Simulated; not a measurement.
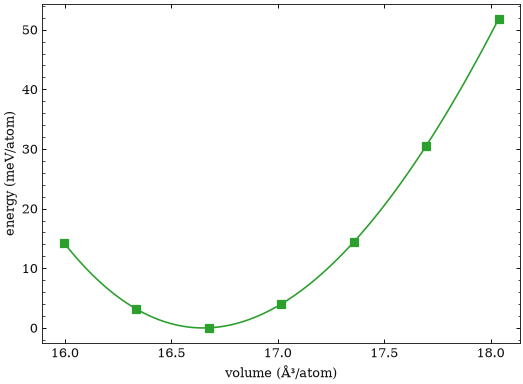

The picture above shows the energy against volume for HfS, space group P-6m2 (No. 187).

Starting cell:
```
Hf S
1.0
     3.38520    0.00000    0.00000
    -1.69260    2.93167    0.00000
     0.00000    0.00000    3.42924
Hf S
1 1
Direct
  0.00000 0.00000 0.00000
  0.66667 0.33333 0.50000
```

Method: all-electron LAPW DFT, no spin polarisation; energies at scaled volumes of the given cell, shape and fractions fixed, counted from the fit's minimum, third-order Birch-Murnaghan fit. Level: PBEsol.

```
         setting                                   value
          k mesh                                   9×9×8
     occupations                             Fermi–Dirac
  smearing width                                 0.05 eV
      potentials  all electron LAPW, scalar relativistic
program settings               basis error eV/atom 0.001
```

This calculation gives: equilibrium volume 16.65 Å³/atom and bulk modulus 166 GPa.

Now the level changes from PBEsol to LDA. What happens?

The equilibrium volume falls from 16.65 to 16.28 Å³/atom (−2.2 %) and the bulk modulus rises from 166 to 176 GPa (+6.0 %).

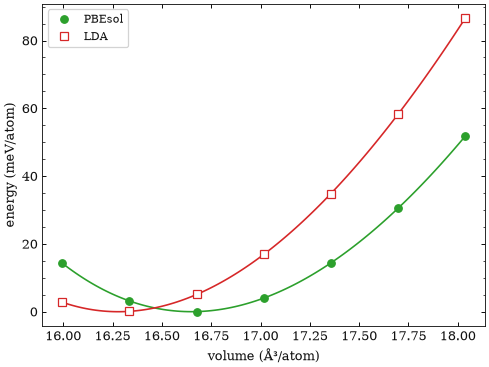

The two results together.

For both, limits of the calculation: the atomic fractions, and in a volume scan the shape, are frozen while scaling, which makes layered, chain and framework solids too stiff.

V0 and the bulk modulus come from third-order Birch–Murnaghan fits.

Wall time of the runs with 2 atoms in the input: PBEsol equation of state, 2.8 min; LDA equation of state, 3 min. They ran on one thread of Intel Xeon at 2.7 GHz. Each time covers all that its run computed. The hosts were shared with other jobs. The program was a development build.
